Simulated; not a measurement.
Start from this file.

```yaml
crystal:
  lattice:
    - [3.49908, 0.00000, 0.00000]
    - [-1.74954, 3.03030, 0.00000]
    - [0.00000, 0.00000, 12.89918]
  atoms:
    - { symbol: In, position: [0.66667, 0.33333, 0.83333] }
    - { symbol: Hg, position: [0.00000, 0.00000, 0.00000] }
    - { symbol: In, position: [0.33333, 0.66667, 0.16667] }
    - { symbol: Hg, position: [0.66667, 0.33333, 0.33333] }
    - { symbol: In, position: [0.00000, 0.00000, 0.50000] }
    - { symbol: Hg, position: [0.33333, 0.66667, 0.66667] }
```

Q: Give a crystallographic description of this input.

A: The structure is one of InHg. The structure has R-3m (No. 166) symmetry and a rhombohedral (trigonal R) lattice. With Z = 3, the cell contains 3 In, 3 Hg. Each In atom has six Hg at 2.95 Å around it. Around each Hg lie six In at 2.95 Å. The bonds build a three-dimensional framework.

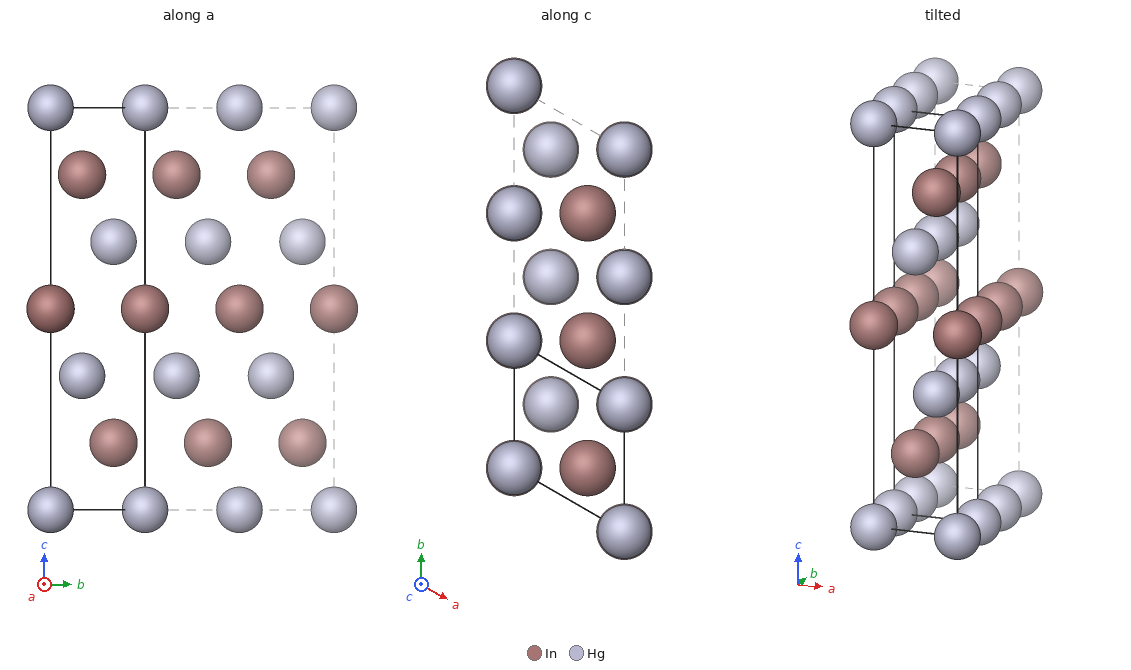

Spheres-only drawing of the structure, looking along the a axis, along the c axis and slightly off an axis. 1×3×1 cells are drawn; the solid outline is the conventional unit cell.

Starting structure: a structure as deposited in the Crystallography Open Database. The cell was then strained or its atoms displaced on purpose. The program was used for an electronic-structure calculation on it.

Timing: the run behind this (2 atoms in its input) took 57 s on one thread of Arm Neoverse V2, with a peak memory of 0.66 GiB. The command was `dft run input.yaml --threads 1 --pin off --max-ram 3072MiB --backend cpu --events-out ev --progress --plain --runs-dir out`. The host was shared with other jobs. The program was a development build.
